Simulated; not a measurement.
## Energy of MgO along a shift of atoms along one path

System: MgO (P-4m2, 12 atoms in the cell).
Method: DFT LDA, scalar-relativistic, plane waves, PAW, PAW set soft_1, no spin polarisation.

The 9 runs differ only in the geometry, by a shift of atoms along one path in a fixed cell. The shift s is measured from run 5: O8 moves along the Cartesian direction (0.00, −1.00, 0.00), and Mg1, Mg2, Mg4, Mg5, O7, O10 and O11 with it in fixed proportion. The structure derives from a Materials Project entry.

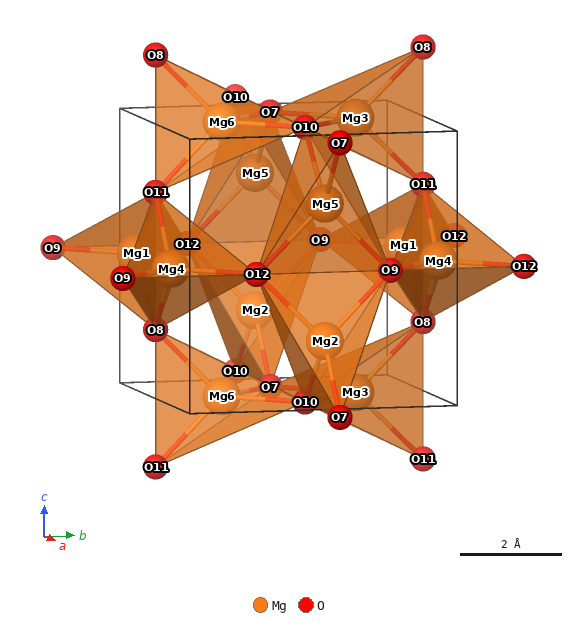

Figure 1. The structure of run 5 (polyhedral view of the cell of the calculation, seen slightly off an axis; polyhedra are completed across the faces of the cell; atoms are numbered from 1 in the order of the input).

### Input of run 5
```yaml
crystal:
  lattice:
    - [5.5230736673, 0.0, 0.0]
    - [0.0, 5.5230736673, 0.0]
    - [0.0, 0.0, 5.5230736673]
  atoms:
    - { symbol: Mg, position: [0.25, -0.005277867, 0.5] }
    - { symbol: Mg, position: [0.0, 0.505277867, 0.25] }
    - { symbol: Mg, position: [0.5, 0.75, 0.0] }
    - { symbol: Mg, position: [0.75, -0.005277867, 0.5] }
    - { symbol: Mg, position: [0.0, 0.505277867, 0.75] }
    - { symbol: Mg, position: [0.5, 0.25, 0.0] }
    - { symbol: O, position: [0.25, 0.4968140607, 0.0] }
    - { symbol: O, position: [0.5, 0.0031859393, 0.25] }
    - { symbol: O, position: [0.0, 0.75, 0.5] }
    - { symbol: O, position: [0.75, 0.4968140607, 0.0] }
    - { symbol: O, position: [0.5, 0.0031859393, 0.75] }
    - { symbol: O, position: [0.0, 0.25, 0.5] }
basis:
  ecutwfc: 520.0
kpoints:
  mp_grid: { grid: [4, 4, 4] }
hamiltonian:
  xc: lda
  pseudopotentials: { kind: paw, paw: { folder: soft_1 } }
scf:
  occupations: { method: gaussian, width: 0.05 }
output:
  forces: true
  stress: true
  eigenvalues: true
```

Command:
```bash
dft run input.yaml --threads 4 --pin off --max-ram 8192MiB --backend cpu --events-out ev --progress --plain --runs-dir out
```

Run 7 differs from it as follows:
```diff
-    - { symbol: Mg, position: [0.25, -0.005277867, 0.5] }
-    - { symbol: Mg, position: [0.0, 0.505277867, 0.25] }
+    - { symbol: Mg, position: [0.25, 0.0027340024, 0.5] }
+    - { symbol: Mg, position: [0.0, 0.4972659976, 0.25] }
-    - { symbol: Mg, position: [0.75, -0.005277867, 0.5] }
-    - { symbol: Mg, position: [0.0, 0.505277867, 0.75] }
+    - { symbol: Mg, position: [0.75, 0.0027340024, 0.5] }
+    - { symbol: Mg, position: [0.0, 0.4972659976, 0.75] }
-    - { symbol: O, position: [0.25, 0.4968140607, 0.0] }
-    - { symbol: O, position: [0.5, 0.0031859393, 0.25] }
+    - { symbol: O, position: [0.25, 0.512457524, 0.0] }
+    - { symbol: O, position: [0.5, -0.012457524, 0.25] }
-    - { symbol: O, position: [0.75, 0.4968140607, 0.0] }
-    - { symbol: O, position: [0.5, 0.0031859393, 0.75] }
+    - { symbol: O, position: [0.75, 0.512457524, 0.0] }
+    - { symbol: O, position: [0.5, -0.012457524, 0.75] }
```

### Results, with one run withheld

```csv
run,shift s of O8 (Å),"free energy per atom, from the lowest run given (meV)",pressure (GPa),gap on the mesh (eV),force along the path (eV/Å)
1,−0.1152,71.77,0.66,2.57,12.487
2,−0.0864,44.82,0.41,2.67,9.973
3,−0.0576,23.89,0.22,2.75,7.470
4,−0.0288,8.95,0.08,2.81,4.976
5,0.0000,0.00,0.01,2.85,2.487
6,0.0576,0.00,0.03,2.86,−2.487
7,0.0864,?,?,?,?
8,0.1152,23.91,0.28,2.78,−7.479
9,0.1440,44.87,0.49,2.71,−9.989
```

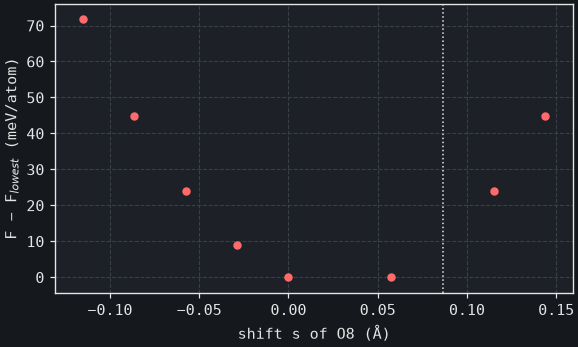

Figure 2. Free energy per atom of the runs given; the dotted line marks run 7.

Fit the runs given and predict run 7.

A cubic polynomial in the coordinate, fitted to the 8 runs given, misses them by at most 0.02 meV per atom. With x = s − 0.0036, it reads F = −0.71678 − 181.46 x + 3606.3 x² − 13.037 x³ (meV per atom). At run 7 it gives 8.98 meV per atom, and the run itself gives 8.96. The slope of the fit gives a force −dF/ds of −4.986 eV/Å along the path (summed over the atoms that move), and the printed forces give −4.979 eV/Å. The fit has its minimum at s = 0.0288 Å. The gap on the mesh lies between 2.57 eV (run 1) and 2.86 eV (run 6); run 7 has 2.83 eV. These are gaps of this functional on this mesh, which can miss the band edges; they aren't the measured gap.

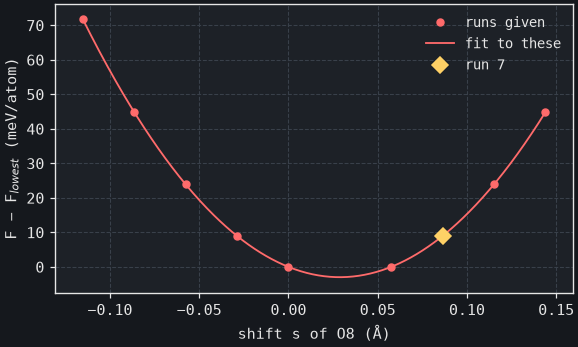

Figure 3. The fit and the withheld run.

### Output, shortened to warnings, some set-up lines, iterations and results (run 7)
```
Warning: [file] the record states the generating functional pbe (its physics header spells it `PBE`), which answers neither for hamiltonian.xc's functional nor for the lda family's — results may be inconsistent (PPs are generated against a specific XC)
Warning: [file] the record states the generating functional pbe (its physics header spells it `PBE`), which answers neither for hamiltonian.xc's functional nor for the lda family's — results may be inconsistent (PPs are generated against a specific XC)
Basis set: ecut = 520 eV, 4553 PW (Γ)
Symmetry: 8 space group operations
k-points: 18 of 64 (time reversal used)
Initial density: superposition of atomic densities (chi_scale 0.1, normalization cell, long waves kept (reshape's long-wave potential 0.04 eV rms))
[...]
SCF iter   1: F=—  HF=-14760.034937 eV  |F-HF|=—  |Δ(HF+E_count)|=         —  Δρ=6.24e-2  dr2=7.45e0  ethr=3.10e-3  ⟨swp⟩=6.5  Hψ=4324  notcnv=0  defer=7
SCF iter   2: F=—  HF=-14758.190585 eV  |F-HF|=—  |Δ(HF+E_count)|=    1.84e0  Δρ=3.40e-2  dr2=2.21e0  ethr=3.10e-3  ⟨swp⟩=3.0  Hψ=2069  notcnv=0  defer=112
SCF iter   3: F=—  HF=-14757.593561 eV  |F-HF|=—  |Δ(HF+E_count)|=   5.97e-1  Δρ=1.51e-2  dr2=4.93e-1  ethr=2.30e-3  ⟨swp⟩=3.0  Hψ=1672  notcnv=0  defer=40
SCF iter   4: F=—  HF=-14757.468116 eV  |F-HF|=—  |Δ(HF+E_count)|=   1.25e-1  Δρ=4.42e-3  dr2=3.42e-2  ethr=5.14e-4  ⟨swp⟩=2.1  Hψ=1636  notcnv=0  defer=48
SCF iter   5: F=—  HF=-14757.467397 eV  |F-HF|=—  |Δ(HF+E_count)|=   7.19e-4  Δρ=1.24e-3  dr2=3.79e-3  ethr=3.57e-5  ⟨swp⟩=2.0  Hψ=1418  notcnv=0  defer=52
SCF iter   6: F=—  HF=-14757.470105 eV  |F-HF|=—  |Δ(HF+E_count)|=   2.71e-3  Δρ=2.82e-4  dr2=1.32e-4  ethr=3.95e-6  ⟨swp⟩=2.0  Hψ=1295  notcnv=0  defer=34
SCF iter   7: F=—  HF=-14757.470256 eV  |F-HF|=—  |Δ(HF+E_count)|=   1.51e-4  Δρ=2.98e-4  dr2=1.14e-4  ethr=1.37e-7  ⟨swp⟩=2.1  Hψ=1724  notcnv=0  defer=34
SCF iter   8: F=—  HF=-14757.470242 eV  |F-HF|=—  |Δ(HF+E_count)|=   1.39e-5  Δρ=4.33e-5  dr2=2.30e-6  ethr=1.19e-7  ⟨swp⟩=2.0  Hψ=1332  notcnv=0  defer=34
SCF iter   9: F=—  HF=-14757.470186 eV  |F-HF|=—  |Δ(HF+E_count)|=   5.66e-5  Δρ=1.26e-5  dr2=1.70e-7  ethr=2.40e-9  ⟨swp⟩=2.0  Hψ=1717  notcnv=0  defer=34
SCF iter  10: F=—  HF=-14757.470186 eV  |F-HF|=—  |Δ(HF+E_count)|=   3.25e-7  Δρ=8.99e-6  dr2=1.02e-7  ethr=1.04e-10  ⟨swp⟩=11.2  Hψ=4072  notcnv=0
SCF iter  11: F=-14757.470186 eV  HF=-14757.470186 eV  |F-HF|=1.50e-9  |Δ(HF+E_count)|=   1.67e-8  Δρ=2.53e-6  dr2=6.85e-9  ethr=1.04e-10  ⟨swp⟩=4.1  Hψ=3058  notcnv=0
SCF 1 converged in 11 iterations: F = -14757.470186 eV  dr2 = 6.85e-9
SCF converged after 11 iterations
Free energy (F): -14757.470186 eV
Harris-Foulkes:  -14757.470186 eV  (|F-HF|=1.50e-9)
Internal energy: -14757.470186 eV  (E = F + TS)
E sigma→0 (E₀):  -14757.470186 eV
Fermi energy:    4.401271 eV
--- Per-component energies (eV) ---
  E_band       = -2185.307576
  E_kinetic    = 1447.948620
  E_local      = -13655.252183  (includes V_loc(G=0)·N_el)
  E_nonlocal   = 1499.346408
  E_hartree    = 4902.345433
  E_xc         = -589.573807
  E_vxc        = -760.514386  (∫ρ·V_xc dr)
  E_paw        = -2585.700620  (= ΣΔE_a)
  E_vpaw       = -521.530893  (= ΣTr[D̂ρ^β])
  E_aug_tail   = 0.001206  (compensation charges beyond the density's cutoff)
  E_ewald      = -5778.069648
  E_core_change = 1.484405  (= ΣΔE_core)
  E_smearing   = -0.000000  (= −TS)
  E_closure    = -0.000000  (closes the sum)
  Σ components = -14757.470186   (vs F -14757.470186, Δ=0.00e0)
--- Forces (eV/Å), atoms counted from 1 ---
  atom   1  Mg     0.01533599    -0.51329976     0.00000000
  atom   2  Mg    -0.00000000     0.51329976    -0.01533599
  atom   3  Mg    -0.00000000     0.00000000     0.00000000
  atom   4  Mg    -0.01533599    -0.51329976     0.00000000
  atom   5  Mg     0.00000000     0.51329976     0.01533599
  atom   6  Mg     0.00000000     0.00000000     0.00000000
  atom   7  O     -0.10054085    -0.98196424     0.00000000
  atom   8  O     -0.00000000     0.98196424     0.10054085
  atom   9  O     -0.00000000     0.00000000     0.00000000
  atom  10  O      0.10054085    -0.98196424     0.00000000
  atom  11  O     -0.00000000     0.98196424    -0.10054085
  atom  12  O      0.00000000     0.00000000     0.00000000
  max |Σ_I F_I| component: 2.86e-17 eV/Å
--- Stress (GPa, compression-positive) ---
        0.178097       0.000000       0.000000
        0.000000       0.023538       0.000000
        0.000000       0.000000       0.178097
  P = ⅓ Tr σ = 0.1266 GPa (1.266 kbar)
```

The program warns: the PAW datasets were made with another functional.

Timing: 9 timed runs behind this (LDA single point; inputs of 12 atoms) needed 6.1 to 7.4 s of wall time each (median 6.5 s), on 4 threads of Arm Neoverse V1. The hosts were shared, so the times are rough. The program was a development build.
